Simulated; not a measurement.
Given this structure:

```xyz
3
Lattice="4.2319 0.0000 0.0000 -2.1160 3.6649 0.0000 0.0000 0.0000 6.4116" Properties=species:S:1:pos:R:3 pbc="T T T"
Sn    0.0000    0.0000    0.0000
Cl    2.1160    1.2216    4.7766
Cl    0.0000    2.4433    1.6350
```

### What would you see if this were drawn?

Formula: SnCl2. The lattice is primitive hexagonal and the space group P-3m1 (No. 164). Type of structure: cadmium iodide (CdI₂, 1T) type. Content of the cell: 1 Sn, 2 Cl (Z = 1). Sn is coordinated by six Cl in an octahedral arrangement at 2.94 Å. About every Cl there are three Sn in a trigonal pyramidal arrangement at 2.94 Å. The contacts within bonding distance build SnCl2 layers parallel to (001).

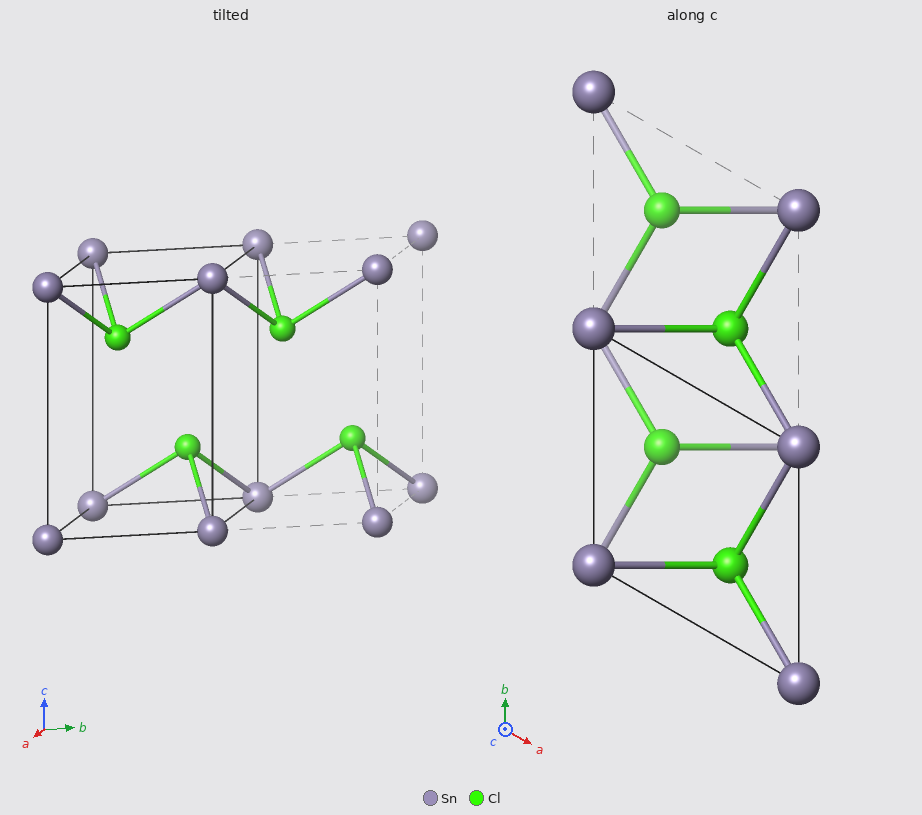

The image is a ball-and-stick drawing of a crystal, viewed slightly off an axis and along the c axis. The picture spans 1×2×1 cells, one conventional unit cell being drawn with solid lines.

The initial geometry was a structure listed in the Materials Project, with elements exchanged, so it need not be a known form of the compound. The cell was then strained or its atoms displaced on purpose. An electronic-structure calculation with the program was run on it.

The PBE single point behind this (3 atoms in its input) took 3.4 s on one thread (processor not recorded). The program was a development build.
